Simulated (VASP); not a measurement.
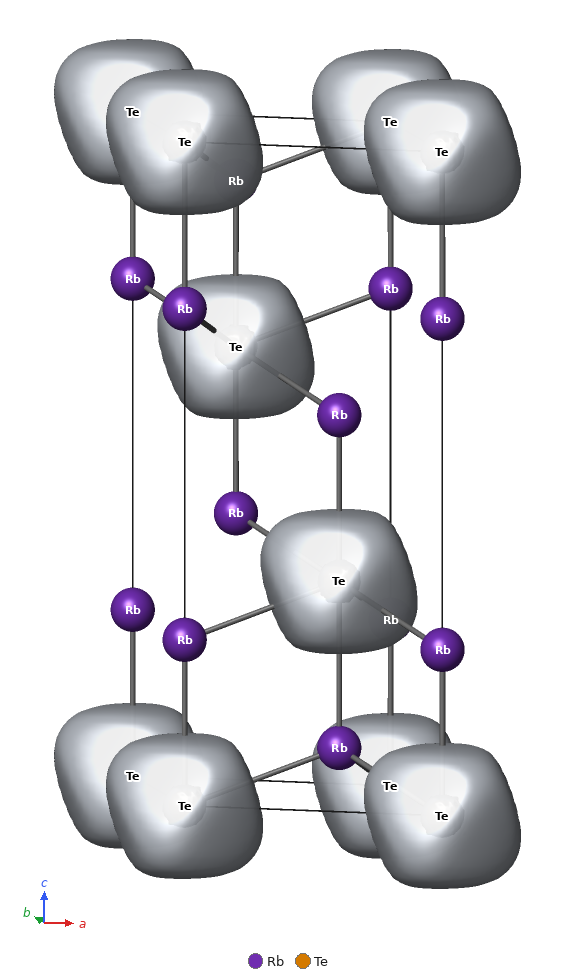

Rb2Te. Isosurface of the ELF at 0.7 (grey), seen slightly off an axis. Core shells and regions of very low density are left out. Sticks mark near contacts.

Space group Cm (the symbol depends on the tolerance); a cell that goes back to a database of computed crystals (as listed there, or changed since), not necessarily the ambient phase.

Computed with Kohn-Sham DFT of a periodic cell, PBE, VASP PAW PBE potentials, recommended in VASP 6.6.1.

Core electrons are frozen (PAW), and the valence fields are smoothed inside the atomic spheres.

```cif
data_structure
_symmetry_space_group_name_H-M 'P 1'
_symmetry_Int_Tables_number 1
_cell_length_a 6.0544
_cell_length_b 6.0544
_cell_length_c 14.8302
_cell_angle_alpha 90.000
_cell_angle_beta 90.000
_cell_angle_gamma 120.000
_cell_volume 470.78
loop_
_atom_site_label
_atom_site_type_symbol
_atom_site_fract_x
_atom_site_fract_y
_atom_site_fract_z
_atom_site_occupancy
Rb1 Rb 0.66691 0.33247 0.58335 1
Rb2 Rb 0.00025 0.99914 0.25002 1
Rb3 Rb 0.33358 0.66580 0.91668 1
Rb4 Rb 0.66680 0.33229 0.08207 1
Rb5 Rb 0.33347 0.66562 0.41540 1
Rb6 Rb 0.00013 0.99895 0.74873 1
Te1 Te 0.66667 0.33333 0.33289 1
Te2 Te 0.33333 0.66667 0.66623 1
Te3 Te 0.00000 0.00000 0.99956 1
```

Question: Describe the localisation domains.

Answer: At this value the surface marks out three regions wrapped around Te (the valence shell of each), counted in one cell of 9 atoms. Regions shared between cells count once. Profiles from the grid: Rb–Te (3.70 Å): the ELF is about 0.25 at the midpoint and 0.05 at its lowest between the atoms: no shared electron pair shows on this line.

Question: Does the calculation make it a metal, or give it a gap?

Answer: It is gapped, with a Kohn–Sham gap of 1.9 eV at the computed k-points, an upper bound to the gap of this method.

Time and hardware: the PBE single point behind this (3 atoms in its input) took 35 s of wall time on one MPI rank of Intel Xeon Platinum 8559C (Emerald Rapids). Command: `mpirun -np 1 vasp_std > vasp.out`. The host was shared with other jobs.
